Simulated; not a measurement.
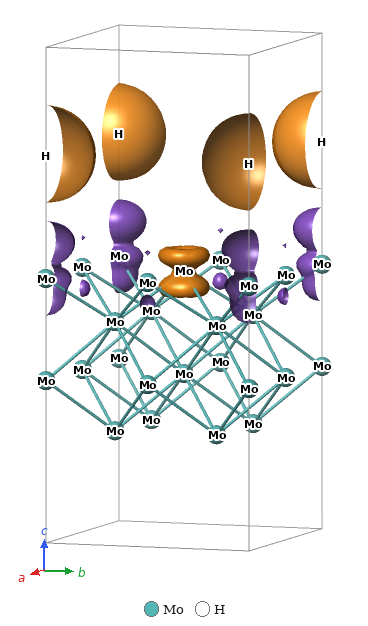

The picture shows: Mo$_{16}$H (slab). Isosurfaces of the spin density at +0.008 (orange) and −0.008 e/Å³ (purple), seen slightly off an axis. Sticks mark near contacts.

A point of a scan over the structure, not its minimum; not relaxed (largest force 1.8 eV/Å); PAW files of the earlier set (soft_1); spin-polarised.

All numbers below come from DFT PBE, scalar-relativistic, plane waves, PAW.

In a PAW calculation such maps are meaningful between the atoms, not at the nuclei.

```xyz
17
Lattice="6.3209 0.0000 0.0000 0.0000 6.3209 0.0000 0.0000 0.0000 21.5884" Properties=species:S:1:pos:R:3 pbc="T T T"
Mo    1.5802    1.5802    3.9999
Mo    1.5802    4.7407    3.9999
Mo    4.7407    1.5802    3.9999
Mo    4.7407    4.7407    3.9999
Mo    0.0000    0.0000    5.5802
Mo    0.0000    3.1605    5.5802
Mo    3.1605    0.0000    5.5802
Mo    3.1605    3.1605    5.5802
Mo    1.5802    1.5802    7.2112
Mo    1.5802    4.7407    7.2112
Mo    4.7407    1.5802    7.2112
Mo    4.7407    4.7407    7.2112
Mo    0.0000    0.0000    8.5883
Mo    0.0000    3.1605    8.5883
Mo    3.1605    0.0000    8.5883
Mo    3.1605    3.1605    8.5883
H     0.0000    0.0000   12.1983
```

Describe the spin distribution.

The largest spin moments sit on H: +0.8 μB in one cell of 17 atoms, with smaller moments on other sites: Mo (up to −0.05 μB): a single local moment. The cell of the calculation (17 atoms) carries 0.8 μB of net spin moment.

Run time: the PBE single point behind this (17 atoms in its input) took 1.7 min (wall time) on 8 threads of Arm Neoverse N1, with a peak memory of 3.9 GiB. Launch command: `dft run input.yaml --threads 8 --pin off --max-ram 22528MiB --backend cpu --events-out ev --progress --plain --runs-dir out`. The host was shared, and the program was a development build.
